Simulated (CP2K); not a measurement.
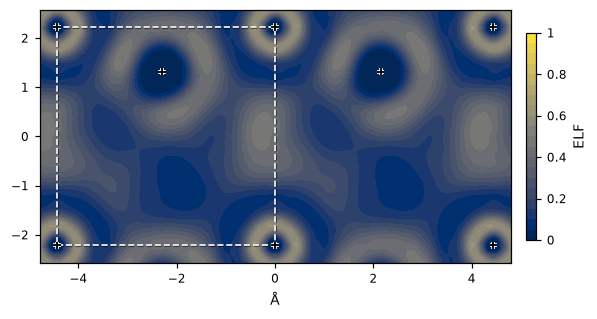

The ELF of the up spins on a plane through atoms (crosses mark nuclei in the plane).

These are results of Kohn-Sham DFT of a periodic cell, PBEsol, GTH-PBE with UZH-TZVP basis (CP2K 2026.2), not measurements.

Candidates:
A. Ga₂CoS₄, a = 5.29 Å, b = 5.29 Å, c = 10.51 Å, α = 90.00°, β = 90.00°, γ = 90.00°. Space group I-4; a cell that goes back to a database of computed crystals (as listed there, or changed since), not necessarily the ambient phase; computed pressure about −2 GPa in this cell; spin-polarised.
B. TaN, a = 2.94 Å, b = 2.94 Å, c = 2.88 Å, α = 90.00°, β = 90.00°, γ = 120.00°. Space group P-6m2; computed pressure about −6 GPa in this cell.
C. CoSi, a = 4.44 Å, b = 4.44 Å, c = 4.44 Å, α = 90.00°, β = 90.00°, γ = 90.00°. Space group P2₁3; computed pressure about −5 GPa in this cell; spin-polarised, but the moments vanished.

Which candidate gave the map?

Candidate C: CoSi on the (010) plane of the conventional cell, which holds Co and Si. Co–Si (2.33 Å): the ELF is about 0.25 at the midpoint. Co–Si (2.47 Å): the ELF is about 0.25 at the midpoint.

Timing: 3 timed runs behind this (PBEsol single point; inputs of 2 to 8 atoms) took 89 s to 4 min of wall time each, on 1 to 3 threads or MPI ranks of AMD EPYC 9R45 (Zen 5) or Intel Xeon 6975P-C (Granite Rapids). Launch command of the longest: `OMP_NUM_THREADS=1 cp2k.psmp -i ga2cos4_scf.inp -o ga2cos4_scf.out`. The hosts were shared with other jobs.
